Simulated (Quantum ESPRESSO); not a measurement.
**Electronic-structure run, with input and output: Cr (part 1 of 4)**

- system: Cr (2 atoms in the cell)
- method: Kohn-Sham DFT of a periodic cell, PBEsol, spin-orbit coupling, PseudoDojo 0.4 FR PBEsol standard (Quantum ESPRESSO 7.5)

The structure derives from a Materials Project entry.

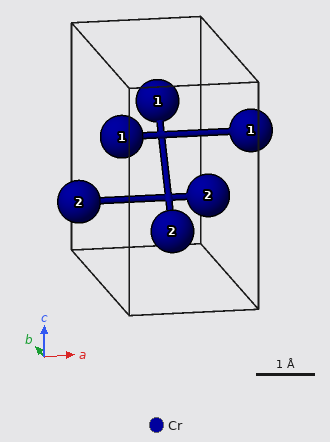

*The structure as given in the input (ball-and-stick view of the cell 2 times as large as that of the calculation, set on its symmetry axes, seen slightly off an axis; atoms are numbered from 1 in the order of the input). An atom can appear more than once, as a periodic image.*

Near neighbours in the periodic cell (some may lie outside the picture): Cr has 4 Cr at 2.29 to 2.40 Å.

## Input
```
&CONTROL
  calculation = 'scf'
  prefix = 'pwscf'
  outdir = './tmp'
  pseudo_dir = './pseudo'
  tprnfor = .true.
  tstress = .true.
  disk_io = 'low'
/
&SYSTEM
  ibrav = 0
  celldm(1) = 8
  nat = 2
  ntyp = 1
  ecutwfc = 94
  nbnd = 48
  occupations = 'smearing'
  smearing = 'fd'
  degauss = 0.00367493
  noncolin = .true.
  lspinorb = .true.
  starting_magnetization(1) = 0.2143
  angle1(1) = 90
  angle2(1) = 0
/
&ELECTRONS
  conv_thr = 4d-10
  electron_maxstep = 120
  mixing_beta = 0.3
/
ATOMIC_SPECIES
Cr    51.9961 Cr.upf
CELL_PARAMETERS alat
  0.2709514131955  -0.5827502274215   0.0000000000000
  0.2709514131955   0.5827502274215   0.0000000000000
  0.0000000000000   0.0000000000000   0.9600542729969
ATOMIC_POSITIONS crystal
Cr     0.8705325800    0.1294674200    0.7500000000
Cr     0.1294674200    0.8705325800    0.2500000000
K_POINTS automatic
9 9 5 0 0 0
```

## File pp_density.in
```
&INPUTPP
  prefix = 'pwscf'
  outdir = './tmp'
  filplot = 'density.dat'
  plot_num = 0
/
&PLOT
  nfile = 1
  filepp(1) = 'density.dat'
  iflag = 3
  output_format = 6
  fileout = 'density.cube'
/
```

## File pp_potential.in
```
&INPUTPP
  prefix = 'pwscf'
  outdir = './tmp'
  filplot = 'potential.dat'
  plot_num = 11
/
&PLOT
  nfile = 1
  filepp(1) = 'potential.dat'
  iflag = 3
  output_format = 6
  fileout = 'potential.cube'
/
```

## File bands.in
```
&CONTROL
  calculation = 'bands'
  prefix = 'pwscf'
  outdir = './tmp'
  pseudo_dir = './pseudo'
  disk_io = 'low'
  verbosity = 'high'
/
&SYSTEM
  ibrav = 0
  celldm(1) = 8
  nat = 2
  ntyp = 1
  ecutwfc = 94
  nbnd = 48
  occupations = 'smearing'
  smearing = 'fd'
  degauss = 0.00367493
  noncolin = .true.
  lspinorb = .true.
  starting_magnetization(1) = 0.2143
  angle1(1) = 90
  angle2(1) = 0
/
&ELECTRONS
  conv_thr = 1d-08
  electron_maxstep = 120
  mixing_beta = 0.3
  diago_full_acc = .true.
  startingwfc = 'random'
/
ATOMIC_SPECIES
Cr    51.9961 Cr.upf
CELL_PARAMETERS alat
  0.2709514131955  -0.5827502274215   0.0000000000000
  0.2709514131955   0.5827502274215   0.0000000000000
  0.0000000000000   0.0000000000000   0.9600542729969
ATOMIC_POSITIONS crystal
Cr     0.8705325800    0.1294674200    0.7500000000
Cr     0.1294674200    0.8705325800    0.2500000000
K_POINTS crystal
60
 0.0000000000  0.0000000000  0.0000000000 1
 0.0434350431  0.0434350431  0.0000000000 1
 0.0868700862  0.0868700862  0.0000000000 1
 0.1303051293  0.1303051293  0.0000000000 1
 0.1737401725  0.1737401725  0.0000000000 1
 0.2171752156  0.2171752156  0.0000000000 1
 0.2606102587  0.2606102587  0.0000000000 1
 0.3040453018  0.3040453018  0.0000000000 1
 0.1520226509  0.4020226509  0.0000000000 1
 0.0000000000  0.5000000000  0.0000000000 1
 0.0000000000  0.5000000000  0.1666666667 1
 0.0000000000  0.5000000000  0.3333333333 1
 0.0000000000  0.5000000000  0.5000000000 1
 0.1013484339  0.4346817673  0.5000000000 1
 0.2026968679  0.3693635345  0.5000000000 1
 0.3040453018  0.3040453018  0.5000000000 1
 0.2660396391  0.2660396391  0.5000000000 1
 0.2280339763  0.2280339763  0.5000000000 1
 0.1900283136  0.1900283136  0.5000000000 1
 0.1520226509  0.1520226509  0.5000000000 1
 0.1140169882  0.1140169882  0.5000000000 1
 0.0760113254  0.0760113254  0.5000000000 1
 0.0380056627  0.0380056627  0.5000000000 1
 0.0000000000  0.0000000000  0.5000000000 1
 0.0000000000  0.0000000000  0.3333333333 1
 0.0000000000  0.0000000000  0.1666666667 1
 0.0000000000  0.0000000000  0.0000000000 1
-0.0833333333  0.0833333333  0.0000000000 1
-0.1666666667  0.1666666667  0.0000000000 1
-0.2500000000  0.2500000000  0.0000000000 1
-0.3333333333  0.3333333333  0.0000000000 1
-0.4166666667  0.4166666667  0.0000000000 1
-0.5000000000  0.5000000000  0.0000000000 1
-0.4608090604  0.5391909396  0.0000000000 1
-0.4216181207  0.5783818793  0.0000000000 1
-0.3824271811  0.6175728189  0.0000000000 1
-0.3432362414  0.6567637586  0.0000000000 1
-0.3040453018  0.6959546982  0.0000000000 1
-0.3040453018  0.6959546982  0.1250000000 1
-0.3040453018  0.6959546982  0.2500000000 1
-0.3040453018  0.6959546982  0.3750000000 1
-0.3040453018  0.6959546982  0.5000000000 1
-0.3367044182  0.6632955818  0.5000000000 1
-0.3693635345  0.6306364655  0.5000000000 1
-0.4020226509  0.5979773491  0.5000000000 1
-0.4346817673  0.5653182327  0.5000000000 1
-0.4673408836  0.5326591164  0.5000000000 1
-0.5000000000  0.5000000000  0.5000000000 1
-0.5000000000  0.5000000000  0.3750000000 1
-0.5000000000  0.5000000000  0.2500000000 1
-0.5000000000  0.5000000000  0.1250000000 1
-0.5000000000  0.5000000000  0.0000000000 1
 0.0000000000  0.0000000000  0.5000000000 1
-0.0714285714  0.0714285714  0.5000000000 1
-0.1428571429  0.1428571429  0.5000000000 1
-0.2142857143  0.2142857143  0.5000000000 1
-0.2857142857  0.2857142857  0.5000000000 1
-0.3571428571  0.3571428571  0.5000000000 1
-0.4285714286  0.4285714286  0.5000000000 1
-0.5000000000  0.5000000000  0.5000000000 1
```

Run as:
```bash
OMP_NUM_THREADS=1 mpirun -n 2 pw.x -nk 2 -in pw.in > pw.out
OMP_NUM_THREADS=1 mpirun -n 1 pp.x -in pp_density.in > pp_density.out
OMP_NUM_THREADS=1 mpirun -n 1 pp.x -in pp_potential.in > pp_potential.out
OMP_NUM_THREADS=1 mpirun -n 2 pw.x -nk 2 -in bands.in > bands.out
```

## Output
```
This program is part of the open-source Quantum ESPRESSO suite
     for quantum simulation of materials; please cite
         "P. Giannozzi et al., J. Phys.:Condens. Matter 21 395502 (2009);
         "P. Giannozzi et al., J. Phys.:Condens. Matter 29 465901 (2017);
         "P. Giannozzi et al., J. Chem. Phys. 152 154105 (2020);
          URL
     in publications or presentations arising from this work. More details at

     Fixed quantization axis for GGA:     1.000000    0.000000    0.000000
     Message from routine setup:
     using ibrav=0 with symmetry is DISCOURAGED, use correct ibrav instead

     K-points division:     npool     =       2
     Subspace diagonalization in iterative solution of the eigenvalue problem:
     a serial algorithm will be used

     G-vector sticks info
     --------------------
     sticks:   dense  smooth     PW     G-vecs:    dense   smooth      PW
     Sum         601     601    195                19143    19143    3509

     Using Slab Decomposition

     bravais-lattice index     =            0
     lattice parameter (alat)  =       8.0000  a.u.
     unit-cell volume          =     155.2278 (a.u.)^3
     number of atoms/cell      =            2
     number of atomic types    =            1
     number of electrons       =        28.00
     number of Kohn-Sham states=           48
     kinetic-energy cutoff     =      94.0000  Ry
     charge density cutoff     =     376.0000  Ry
     scf convergence threshold =      4.0E-10
     mixing beta               =       0.3000
     number of iterations used =            8  plain     mixing
     Exchange-correlation= PBESOL
                           (   1   4  10   8   0   0   0)
     Noncollinear calculation with spin-orbit

     celldm(1)=   8.000000  celldm(2)=   0.000000  celldm(3)=   0.000000
     celldm(4)=   0.000000  celldm(5)=   0.000000  celldm(6)=   0.000000

     crystal axes: (cart. coord. in units of alat)
               a(1) = (   0.270951  -0.582750   0.000000 )
               a(2) = (   0.270951   0.582750   0.000000 )
               a(3) = (   0.000000   0.000000   0.960054 )

     reciprocal axes: (cart. coord. in units 2 pi/alat)
               b(1) = (  1.845349 -0.858001  0.000000 )
               b(2) = (  1.845349  0.858001 -0.000000 )
               b(3) = ( -0.000000  0.000000  1.041608 )

     PseudoPot. # 1 for Cr read from file:
     Cr.upf
     Pseudo is Norm-conserving + core correction, Zval = 14.0
     Generated using ONCVPSP code by D. R. Hamann
     Using radial grid of 1638 points, 10 beta functions with:
                l(1) =   0
                l(2) =   0
                l(3) =   1
                l(4) =   1
                l(5) =   1
                l(6) =   1
                l(7) =   2
                l(8) =   2
                l(9) =   2
               l(10) =   2

     atomic species   valence    mass     pseudopotential
     Cr               14.00    51.99610     Cr( 1.00)

      8 Sym. Ops., with inversion, found ( 4 have fractional translation)

   Cartesian axes

     site n.     atom                  positions (alat units)
         1        Cr     tau(   1) = (   0.2709514  -0.4318559   0.7200407  )
         2        Cr     tau(   2) = (   0.2709514   0.4318559   0.2400136  )

     number of k points=    75  Fermi-Dirac smearing, width (Ry)=  0.0037
                       cart. coord. in units 2pi/alat
        k(    1) = (   0.0000000   0.0000000   0.0000000), wk =   0.0024691
        k(    2) = (   0.0000000   0.0000000   0.2083216), wk =   0.0049383
        k(    3) = (   0.0000000   0.0000000   0.4166431), wk =   0.0049383
        k(    4) = (   0.2050388   0.0953334   0.0000000), wk =   0.0098765
        k(    5) = (   0.2050388   0.0953334   0.2083216), wk =   0.0197531
        k(    6) = (   0.2050388   0.0953334   0.4166431), wk =   0.0197531
        k(    7) = (   0.4100776   0.1906668   0.0000000), wk =   0.0098765
        k(    8) = (   0.4100776   0.1906668   0.2083216), wk =   0.0197531
        k(    9) = (   0.4100776   0.1906668   0.4166431), wk =   0.0197531
        k(   10) = (   0.6151164   0.2860002   0.0000000), wk =   0.0098765
        k(   11) = (   0.6151164   0.2860002   0.2083216), wk =   0.0197531
        k(   12) = (   0.6151164   0.2860002   0.4166431), wk =   0.0197531
        k(   13) = (   0.8201552   0.3813336   0.0000000), wk =   0.0098765
        k(   14) = (   0.8201552   0.3813336   0.2083216), wk =   0.0197531
        k(   15) = (   0.8201552   0.3813336   0.4166431), wk =   0.0197531
        k(   16) = (   0.4100776   0.0000000   0.0000000), wk =   0.0049383
        k(   17) = (   0.4100776   0.0000000   0.2083216), wk =   0.0098765
        k(   18) = (   0.4100776   0.0000000   0.4166431), wk =   0.0098765
        k(   19) = (   0.6151164   0.0953334   0.0000000), wk =   0.0098765
        k(   20) = (   0.6151164   0.0953334   0.2083216), wk =   0.0197531
        k(   21) = (   0.6151164   0.0953334   0.4166431), wk =   0.0197531
        k(   22) = (   0.8201552   0.1906668   0.0000000), wk =   0.0098765
        k(   23) = (   0.8201552   0.1906668   0.2083216), wk =   0.0197531
        k(   24) = (   0.8201552   0.1906668   0.4166431), wk =   0.0197531
        k(   25) = (   1.0251941   0.2860002   0.0000000), wk =   0.0098765
        k(   26) = (   1.0251941   0.2860002   0.2083216), wk =   0.0197531
        k(   27) = (   1.0251941   0.2860002   0.4166431), wk =   0.0197531
        k(   28) = (  -0.6151164  -0.4766670   0.0000000), wk =   0.0098765
        k(   29) = (  -0.6151164  -0.4766670   0.2083216), wk =   0.0197531
        k(   30) = (  -0.6151164  -0.4766670   0.4166431), wk =   0.0197531
        k(   31) = (  -0.4100776  -0.3813336   0.0000000), wk =   0.0098765
        k(   32) = (  -0.4100776  -0.3813336   0.2083216), wk =   0.0197531
        k(   33) = (  -0.4100776  -0.3813336   0.4166431), wk =   0.0197531
        k(   34) = (  -0.2050388  -0.2860002   0.0000000), wk =   0.0098765
        k(   35) = (  -0.2050388  -0.2860002   0.2083216), wk =   0.0197531
        k(   36) = (  -0.2050388  -0.2860002   0.4166431), wk =   0.0197531
        k(   37) = (  -0.0000000  -0.1906668   0.0000000), wk =   0.0049383
        k(   38) = (  -0.0000000  -0.1906668   0.2083216), wk =   0.0098765
        k(   39) = (  -0.0000000  -0.1906668   0.4166431), wk =   0.0098765
        k(   40) = (   0.8201552   0.0000000   0.0000000), wk =   0.0049383
        k(   41) = (   0.8201552   0.0000000   0.2083216), wk =   0.0098765
        k(   42) = (   0.8201552   0.0000000   0.4166431), wk =   0.0098765
        k(   43) = (   1.0251941   0.0953334   0.0000000), wk =   0.0098765
        k(   44) = (   1.0251941   0.0953334   0.2083216), wk =   0.0197531
        k(   45) = (   1.0251941   0.0953334   0.4166431), wk =   0.0197531
        k(   46) = (   1.2302329   0.1906668   0.0000000), wk =   0.0098765
        k(   47) = (   1.2302329   0.1906668   0.2083216), wk =   0.0197531
        k(   48) = (   1.2302329   0.1906668   0.4166431), wk =   0.0197531
        k(   49) = (  -0.4100776  -0.5720003   0.0000000), wk =   0.0098765
        k(   50) = (  -0.4100776  -0.5720003   0.2083216), wk =   0.0197531
        k(   51) = (  -0.4100776  -0.5720003   0.4166431), wk =   0.0197531
        k(   52) = (  -0.2050388  -0.4766670   0.0000000), wk =   0.0098765
        k(   53) = (  -0.2050388  -0.4766670   0.2083216), wk =   0.0197531
        k(   54) = (  -0.2050388  -0.4766670   0.4166431), wk =   0.0197531
        k(   55) = (  -0.0000000  -0.3813336   0.0000000), wk =   0.0049383
        k(   56) = (  -0.0000000  -0.3813336   0.2083216), wk =   0.0098765
        k(   57) = (  -0.0000000  -0.3813336   0.4166431), wk =   0.0098765
        k(   58) = (   1.2302329  -0.0000000   0.0000000), wk =   0.0049383
        k(   59) = (   1.2302329  -0.0000000   0.2083216), wk =   0.0098765
        k(   60) = (   1.2302329  -0.0000000   0.4166431), wk =   0.0098765
        k(   61) = (   1.4352717   0.0953334   0.0000000), wk =   0.0098765
        k(   62) = (   1.4352717   0.0953334   0.2083216), wk =   0.0197531
        k(   63) = (   1.4352717   0.0953334   0.4166431), wk =   0.0197531
        k(   64) = (  -0.2050388  -0.6673337   0.0000000), wk =   0.0098765
        k(   65) = (  -0.2050388  -0.6673337   0.2083216), wk =   0.0197531
        k(   66) = (  -0.2050388  -0.6673337   0.4166431), wk =   0.0197531
        k(   67) = (  -0.0000000  -0.5720003   0.0000000), wk =   0.0049383
        k(   68) = (  -0.0000000  -0.5720003   0.2083216), wk =   0.0098765
        k(   69) = (  -0.0000000  -0.5720003   0.4166431), wk =   0.0098765
        k(   70) = (   1.6403105   0.0000000   0.0000000), wk =   0.0049383
        k(   71) = (   1.6403105   0.0000000   0.2083216), wk =   0.0098765
        k(   72) = (   1.6403105   0.0000000   0.4166431), wk =   0.0098765
        k(   73) = (  -0.0000000  -0.7626671   0.0000000), wk =   0.0049383
        k(   74) = (  -0.0000000  -0.7626671   0.2083216), wk =   0.0098765
        k(   75) = (  -0.0000000  -0.7626671   0.4166431), wk =   0.0098765

     Dense  grid:    19143 G-vectors     FFT dimensions: (  32,  32,  48)

     Generating pointlists ...
     new r_m :   0.2235 (alat units)  1.7883 (a.u.) for type    1

     Initial potential from superposition of free atoms

     starting charge      27.9974, renormalised to      28.0000

 ==============================================================================
     atom number    1 relative position :    0.2710  -0.4319   0.7200
     charge :    12.199116  (integrated on a sphere of radius 0.224)
     magnetization :          2.614271    0.000000    0.000000
     magnetization/charge:    0.214300    0.000000    0.000000
     polar coord.: r, theta, phi [deg] :     2.614271   90.000000    0.000000

 ==============================================================================

 ==============================================================================
     atom number    2 relative position :    0.2710   0.4319   0.2400
     charge :    12.199116  (integrated on a sphere of radius 0.224)
     magnetization :          2.614271    0.000000    0.000000
     magnetization/charge:    0.214300    0.000000    0.000000
     polar coord.: r, theta, phi [deg] :     2.614271   90.000000    0.000000

 ==============================================================================
     Starting wfcs are   40 randomized atomic wfcs +    8 random wfcs

     Self-consistent Calculation

     iteration #  1     ecut=    94.00 Ry     beta= 0.30
     Davidson diagonalization with overlap
     ethr =  1.00E-02,  avg # of iterations =  4.2

     total energy              =    -355.37461980 Ry
     estimated scf accuracy    <       0.75522410 Ry

     total magnetization       =     2.43    -0.00     0.00 Bohr mag/cell
     absolute magnetization    =     2.43 Bohr mag/cell

     iteration #  2     ecut=    94.00 Ry     beta= 0.30
     Davidson diagonalization with overlap
     ethr =  2.70E-03,  avg # of iterations =  1.2

     total energy              =    -355.45201871 Ry
     estimated scf accuracy    <       0.12280946 Ry

     total magnetization       =     2.41     0.00    -0.00 Bohr mag/cell
     absolute magnetization    =     2.41 Bohr mag/cell

     iteration #  3     ecut=    94.00 Ry     beta= 0.30
     Davidson diagonalization with overlap
     ethr =  4.39E-04,  avg # of iterations =  2.2

     total energy              =    -355.48473473 Ry
     estimated scf accuracy    <       0.04059957 Ry

     total magnetization       =     2.05     0.00     0.00 Bohr mag/cell
     absolute magnetization    =     2.05 Bohr mag/cell

     iteration #  4     ecut=    94.00 Ry     beta= 0.30
     Davidson diagonalization with overlap
     ethr =  1.45E-04,  avg # of iterations =  2.2
```

Run time: the PBEsol band structure with spin-orbit coupling behind this (2 atoms in its input) took 5.1 min of wall time on 2 MPI ranks of Arm Neoverse V1. The host was shared with other jobs.
